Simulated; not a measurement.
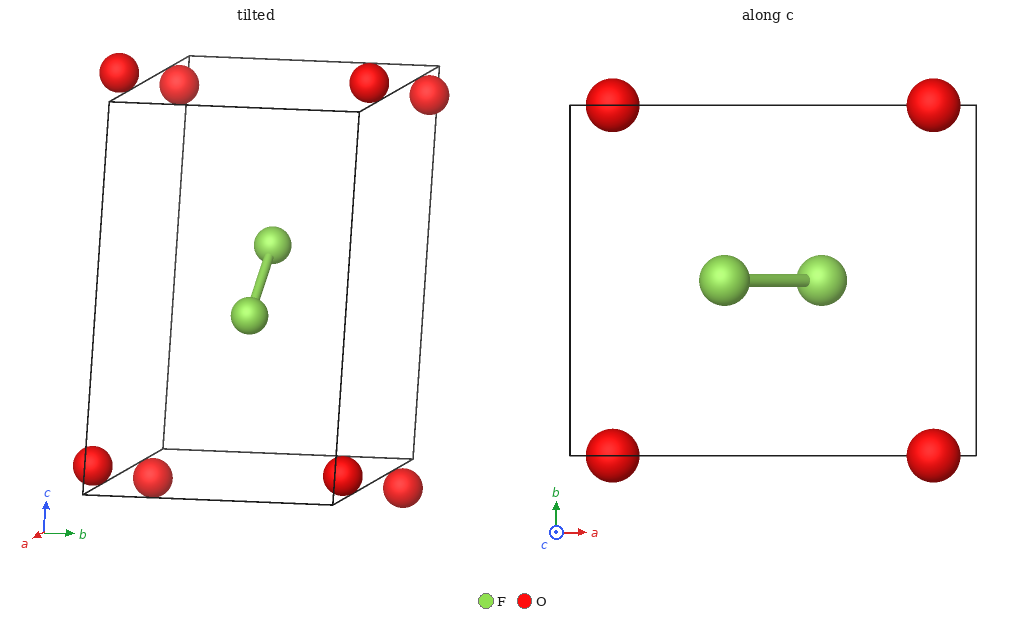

The image is a ball-and-stick drawing of a crystal, viewed slightly off an axis and along the c axis. One conventional unit cell is framed, with atoms on its boundary repeated.

Lattice: a = 4.150 Å, b = 3.458 Å, c = 5.288 Å, α = 90.00°, β = 105.02°, γ = 90.00°.

Pairs joined by sticks: F–F up to 1.64 Å, O–O up to 1.53 Å (cut-off distances).

> What is the formula unit?

OF. The cell holds 2 O, 2 F, counting shared atoms by their share.

> What is the Hermann-Mauguin symbol of the space group?

P2/m (No. 10), with F on 2n and O on 2m.

> How is F coordinated?

One F at about 1.4 Å.

> In how many dimensions do the bonds extend?

The bonds build separate F2 and O2 groups.

The model was built from a structure as deposited in the Crystallography Open Database, with elements exchanged, so it need not be a known form of the compound. Earlier steps of the study may have refined or changed the cell and positions. A calculation with the program used it as input.

Cost: the run behind this (4 atoms in its input, 2 SCF iterations) took 13 s on one thread of Intel Xeon 6975P-C (Granite Rapids), with a peak memory of 0.53 GiB. The host was shared with other jobs. The program was a development build.
